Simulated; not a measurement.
# Geometry relaxation of HgS (part 2 of 2)

HgS (6 atoms in the cell); DFT, PBE, dispersion d3bj, plane waves, PAW, no spin polarisation; cutoff 420 eV, 3×3×2 k-mesh, fixed occupations. The structure derives from an entry of the Crystallography Open Database. The settings are looser than a standard set-up, so the numbers are not reference values.

Geometry of the input (Å; fractional positions):
```
4.0929  0.0000  0.0000
-2.0464  3.5445  0.0000
0.0000  0.0000  9.1676
Hg 0.7015  0.0000  0.6667
Hg 0.0000  0.7015  0.3333
Hg 0.2985  0.2985  0.0000
S  0.5100  0.0000  0.1667
S  -0.0000  0.5100  0.8333
S  0.4900  0.4900  0.5000
```

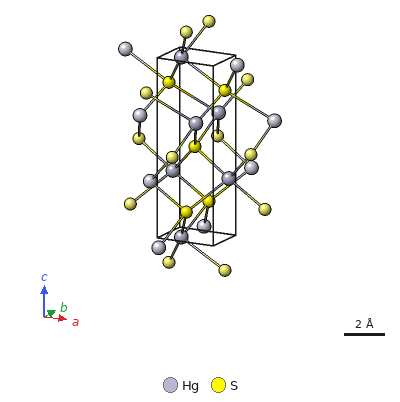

**Figure 1.** The geometry at step 3 of the log (ball-and-stick view of the cell of the calculation, seen slightly off an axis; neighbours outside the cell are drawn fainter).

```
basis re-selected at this cell: Δ(F+E_penalty+E_count) = -1.590e-7 eV, ΔP = -0.000 GPa vs the last step (what re-selecting the basis moved, of the pressure what is left beyond the Pulay correction that the steps carried, after the strain that the cell walked since its last selection, with what the two solves' SCF thresholds leave and, on support functions, any second-order correction that the steps lacked; it is no measure of the basis error at this ecutwfc). This SCF's stress stands 2.01e-2 GPa from its target on what of the cell is left free (relax.cell.stress_tol is 1.00e-1 GPa) and its largest allowed force component is 5.97e-4 eV/Å (relax.f_tol is 1.00e-2 eV/Å): within both
SCF converged after 3 iterations
Free energy (F): -44149.180189 eV
Harris-Foulkes:  -44149.180189 eV  (|F-HF|=1.02e-10)
Internal energy: -44149.180189 eV  (E = F + TS)
E sigma→0 (E₀):  -44149.180189 eV
Fermi energy:    9.930007 eV
--- Per-component energies (eV) ---
  E_band       = -1350.616286
  E_kinetic    = 2132.263627
  E_local      = -9403.918664  (includes V_loc(G=0)·N_el)
  E_nonlocal   = 304.206384
  E_hartree    = 4001.707270
  E_xc         = -952.823097
  E_vxc        = -1049.582540  (∫ρ·V_xc dr)
  E_paw        = -31633.441220  (= ΣΔE_a)
  E_vpaw       = -1337.002274  (= ΣTr[D̂ρ^β])
  E_aug_tail   = 0.002792  (compensation charges beyond the density's cutoff)
  E_ewald      = -8594.957484
  E_disp       = -2.219799  (pairwise vdW)
  E_smearing   = -0.000000  (= −TS)
  E_closure    = -0.000000  (closes the sum)
  Σ components = -44149.180189   (vs F -44149.180189, Δ=0.00e0)
--- Forces (eV/Å), atoms counted from 1 ---
  atom   1  Hg     0.00030363     0.00000000    -0.00000000
  atom   2  Hg    -0.00015181     0.00026295     0.00000000
  atom   3  Hg    -0.00015181    -0.00026295     0.00000000
  atom   4  S      0.00059715     0.00000000    -0.00000000
  atom   5  S     -0.00029858     0.00051715     0.00000000
  atom   6  S     -0.00029858    -0.00051715    -0.00000000
  max |Σ_I F_I| component: 5.04e-17 eV/Å
--- Stress (GPa, compression-positive) ---
        2.870374       0.000000       0.000000
        0.000000       2.870374      -0.000000
        0.000000      -0.000000       2.840175
  P = ⅓ Tr σ = 2.8603 GPa (28.603 kbar)
--- Band table (eV; the first three rows and the last of 6) ---
  k-point 0: bands = ["-104.3327", "-104.3327", "-104.3327", "-52.9142", "-52.9142", "-52.9131", "-52.7403", "-52.7400", "-52.7400", "-52.7295", "-52.7295", "-52.7287", "-3.5785", "-2.5639", "-2.5639", "2.6341", "2.6341", "2.9903", "3.0158", "3.0158", "3.3328", "3.5421", "3.5777", "3.5777", "3.7691", "3.7691", "3.9251", "3.9251", "3.9523", "3.9704", "5.7407", "5.7407", "8.0910", "8.3930", "8.3930", "8.6752", "9.5542", "9.9010", "9.9010", "11.0406", "13.0766", "13.0766", "14.9367", "14.9367", "15.5066", "16.3880", "16.3880"]
  k-point 1: bands = ["-104.3327", "-104.3327", "-104.3327", "-52.9146", "-52.9135", "-52.9135", "-52.7402", "-52.7402", "-52.7398", "-52.7298", "-52.7290", "-52.7290", "-3.2877", "-3.2877", "-2.0694", "2.0798", "2.8675", "2.8675", "3.1038", "3.3885", "3.3885", "3.3910", "3.5648", "3.5648", "3.8101", "3.8171", "3.8171", "3.8616", "4.0222", "4.0222", "5.5610", "6.7799", "6.7799", "8.4191", "8.5238", "8.5238", "9.8609", "9.9300", "9.9300", "12.0287", "12.0287", "12.7867", "14.5834", "15.6833", "15.6833", "17.0588", "17.0588"]
  k-point 2: bands = ["-104.3327", "-104.3327", "-104.3327", "-52.9145", "-52.9144", "-52.9133", "-52.7406", "-52.7404", "-52.7402", "-52.7296", "-52.7295", "-52.7291", "-3.0623", "-2.5366", "-2.3763", "2.5712", "2.6511", "3.0118", "3.2061", "3.3202", "3.3493", "3.5823", "3.6622", "3.7244", "3.8025", "3.8671", "3.9934", "4.0306", "4.0787", "4.1020", "5.4501", "5.7410", "6.2929", "7.5190", "7.6135", "7.9171", "8.5668", "9.2514", "9.5167", "11.8803", "12.9241", "13.2431", "13.7152", "15.5533", "15.9243", "16.4181", "16.7539"]
  k-point 5: bands = ["-104.3327", "-104.3327", "-104.3327", "-52.9149", "-52.9138", "-52.9138", "-52.7407", "-52.7407", "-52.7403", "-52.7295", "-52.7295", "-52.7294", "-2.6363", "-2.6363", "-2.3039", "2.3388", "3.1178", "3.1178", "3.3003", "3.4338", "3.4338", "3.4574", "3.6123", "3.6123", "3.9572", "4.0148", "4.0148", "4.0234", "4.1359", "4.1359", "5.4340", "5.7475", "5.7475", "7.2106", "7.2106", "7.7512", "7.7512", "7.8594", "9.4280", "12.5257", "13.2568", "13.2568", "15.0535", "15.0535", "15.2035", "16.4433", "17.2075"]
--- Relaxed structure (4 steps of the walk, 4 accepted, 1 SCFs on fresh bases) ---
  F+E_penalty+E_count = -44149.18018862 eV   max|allowed force component| = 5.972e-4 eV/Å   (the final SCF, on the basis selected at the relaxed cell)
  cell:  # Å, volume = 132.9965 Å³
    - [4.0924526580690666, 3.294423543188605e-33, 5.227408797088508e-20]
    - [-2.0462263290345333, 3.544167965672963, -2.6137043985442428e-20]
    - [1.1708874433805699e-19, 2.8824922735599884e-34, 9.169425898411383]
  atoms:
    - { symbol: Hg, position: [0.6901150141541249, -3.262732247362702e-19, 0.6666666666666667] }
    - { symbol: Hg, position: [-1.1103183942841532e-16, 0.6901150141541247, 0.33333333333333337] }
    - { symbol: Hg, position: [0.3098849858458751, 0.30988498584587515, 3.25563011935782e-19] }
    - { symbol: S, position: [0.5205998734912807, -3.2627322473627895e-19, 0.16666666666666669] }
    - { symbol: S, position: [-2.3842414749175317e-20, 0.5205998734912807, 0.8333333333333335] }
    - { symbol: S, position: [0.4794001265087193, 0.4794001265087194, 0.5000000000000001] }
```

### Trajectory as extended XYZ (Å, eV, eV/Å), 5 frames, from step=1 to step=5
```
6
Lattice="4.0929 0.0000 0.0000 -2.0464 3.5445 0.0000 0.0000 0.0000 9.1676" Properties=species:S:1:pos:R:3:forces:R:3 step=1 energy=-44149.16114 pressure_GPa=4.21
Hg    2.8711    0.0000    6.1117   -0.0321   0.0000   0.0000
Hg   -1.4356    2.4865    3.0559    0.0160  -0.0278   0.0000
Hg    0.6109    1.0581    0.0000    0.0160   0.0278   0.0000
S     2.0875    0.0000    1.5279    0.2665   0.0000   0.0000
S    -1.0437    1.8078    7.6397   -0.1332   0.2308   0.0000
S     1.0027    1.7367    4.5838   -0.1332  -0.2308   0.0000
6
Lattice="4.0896 0.0000 0.0000 -2.0448 3.5417 0.0000 0.0000 0.0000 9.1823" Properties=species:S:1:pos:R:3:forces:R:3 step=2 energy=-44149.17682 pressure_GPa=3.32
Hg    2.8552    0.0000    6.1215   -0.0402   0.0000   0.0000
Hg   -1.4276    2.4727    3.0608    0.0201  -0.0348   0.0000
Hg    0.6172    1.0690    0.0000    0.0201   0.0348   0.0000
S     2.1142    0.0000    1.5304    0.0640   0.0000   0.0000
S    -1.0571    1.8310    7.6519   -0.0320   0.0554   0.0000
S     0.9877    1.7107    4.5912   -0.0320  -0.0554   0.0000
6
Lattice="4.0898 0.0000 0.0000 -2.0449 3.5419 0.0000 0.0000 0.0000 9.1812" Properties=species:S:1:pos:R:3:forces:R:3 step=3 energy=-44149.17995 pressure_GPa=2.92
Hg    2.8318    0.0000    6.1208   -0.0131   0.0000   0.0000
Hg   -1.4159    2.4524    3.0604    0.0066  -0.0113   0.0000
Hg    0.6290    1.0895    0.0000    0.0066   0.0113   0.0000
S     2.1272    0.0000    1.5302    0.0019   0.0000   0.0000
S    -1.0636    1.8422    7.6510   -0.0010   0.0017   0.0000
S     0.9813    1.6997    4.5906   -0.0010  -0.0017   0.0000
6
Lattice="4.0925 0.0000 0.0000 -2.0462 3.5442 0.0000 0.0000 0.0000 9.1694" Properties=species:S:1:pos:R:3:forces:R:3 step=4 energy=-44149.18019 pressure_GPa=2.86
Hg    2.8243    0.0000    6.1130    0.0003   0.0000   0.0000
Hg   -1.4121    2.4459    3.0565   -0.0002   0.0003   0.0000
Hg    0.6341    1.0983    0.0000   -0.0002  -0.0003   0.0000
S     2.1305    0.0000    1.5282    0.0006   0.0000   0.0000
S    -1.0653    1.8451    7.6412   -0.0003   0.0005   0.0000
S     0.9810    1.6991    4.5847   -0.0003  -0.0005   0.0000
6
Lattice="4.0925 0.0000 0.0000 -2.0462 3.5442 0.0000 0.0000 0.0000 9.1694" Properties=species:S:1:pos:R:3:forces:R:3 step=5 energy=-44149.18019 pressure_GPa=2.86
Hg    2.8243    0.0000    6.1130    0.0003   0.0000   0.0000
Hg   -1.4121    2.4459    3.0565   -0.0002   0.0003   0.0000
Hg    0.6341    1.0983    0.0000   -0.0002  -0.0003   0.0000
S     2.1305    0.0000    1.5282    0.0006   0.0000   0.0000
S    -1.0653    1.8451    7.6412   -0.0003   0.0005   0.0000
S     0.9810    1.6991    4.5847   -0.0003  -0.0005   0.0000
```

### Results in brief

| quantity | value |
| --- | --- |
| outcome | converged |
| space group (tolerance 0.01 Å) | P3₂21 (154) |
| electrons treated | 78 |
| free energy | −44149.1802 eV |
| Fermi energy | 9.930 eV |
| gap on the k-point mesh | 1.11 eV |
| pressure | 2.86 GPa |
| final volume | 133.00 Å³ |
| largest force (length of the vector) at the end | 0.001 eV/Å |
| final cell | a = 4.092 Å, b = 4.092 Å, c = 9.169 Å, α = 90.00°, β = 90.00°, γ = 120.00° |
| wall time | 32 s |
| peak memory | 0.38 GiB |

Settings chosen away from the usual ones: volume x 0.91, shape and atoms relaxed. These settings are looser than, or depart from, a standard set-up, so the numbers are not reference values for this system. Spin–orbit coupling is left out, which matters for Hg.

Hardware: one thread of AMD EPYC (Zen 3). The host was shared with other jobs. The program was a development build.
